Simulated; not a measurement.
This input was run:

```yaml
crystal:
  lattice:
    - [6.2667802772, 0.0, 0.0]
    - [-3.1333901386, 5.42719092, 0.0]
    - [0.0, 0.0, 3.299766]
  atoms:
    - { symbol: La, position: [0.6666666667, 0.3333333333, 0.5] }
    - { symbol: La, position: [0.3333333333, 0.6666666667, 0.5] }
    - { symbol: O, position: [0.50801399, 0.0, 0.0] }
    - { symbol: O, position: [0.0, 0.50801399, 0.0] }
    - { symbol: O, position: [0.49198601, 0.49198601, 0.0] }
hamiltonian:
  xc: pbe
  pseudopotentials: { kind: paw }
kpoints:
  mp_grid: { grid: [5, 5, 8] }
  band_path:
    path:
      - [[0.0, 0.0, 0.0], [0.5, 0.0, 0.0], [0.3333333333, 0.3333333333, 0.0], [0.0, 0.0, 0.0], [0.0, 0.0, 0.5], [0.5, 0.0, 0.5], [0.3333333333, 0.3333333333, 0.5], [0.0, 0.0, 0.5]]
      - [[0.5, 0.0, 0.5], [0.5, 0.0, 0.0]]
      - [[0.3333333333, 0.3333333333, 0.0], [0.3333333333, 0.3333333333, 0.5]]
    npoints: 14
scf:
  occupations: { method: fermi_dirac, width: 0.05 }
  n_extra_bands: 12
output:
  forces: true
  stress: true
  eigenvalues: true
  fatbands: true
```

System: La$_{2}$O$_{3}$, space group P-62m (No. 189), 5 atoms in the cell.

Method: PBE, built-in PAW, no spin polarisation, no spin-orbit coupling, 5×5×8 k mesh, 420 eV cutoff, Fermi-Dirac smearing of 0.05 eV.

What will the band structure and density of states look like? The path is Γ–M–K–Γ–A–L–H–A|L–M|K–H.

A semiconductor. The gap along this path is 1.53 eV and indirect, from the valence-band top at A to the conduction-band bottom at Γ; the smallest direct gap is 2.05 eV, at Γ. The top valence level at A is a single band, not degenerate (spin aside). The top valence band spans 1.1 eV and the lowest conduction band 2.8 eV. The direct gaps are 3.66 eV at M, 2.05 eV at Γ and 4.22 eV at A.

Spin-orbit coupling is left out, which matters for La. Semilocal functionals put the empty 4f levels of La too low. LDA, GGA and most meta-GGA functionals understate gaps. The usual form of La2O3 is the A type (P-3m1).

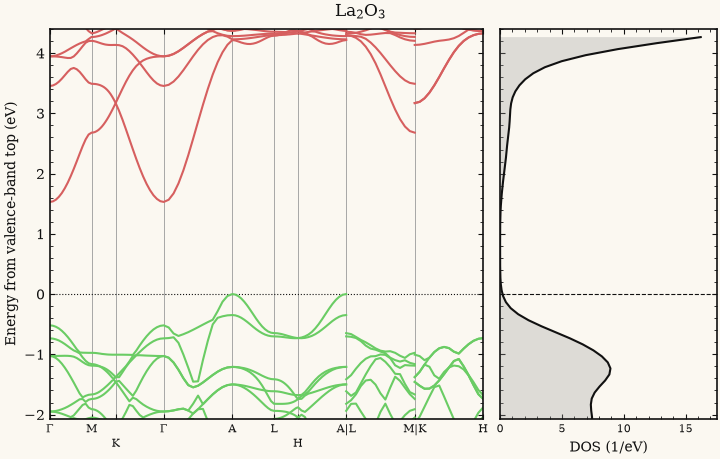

Band structure and density of states. Energies are counted from the top of the valence band. The DOS curve is built from the levels of the k mesh with Gaussians 0.55 eV wide, which also blur the band edges; ripples of that width can come from the mesh.

Run time: the PBE band structure behind this (5 atoms in its input) took 25 s (wall time) on 2 threads of Intel Xeon at 2.7 GHz, with a peak memory of 0.53 GiB. The command was `dft run input.yaml --threads 2 --pin off --max-ram 5632MiB --backend cpu --events-out ev --progress --plain --runs-dir out`. The host was shared with other jobs. The program was a development build.
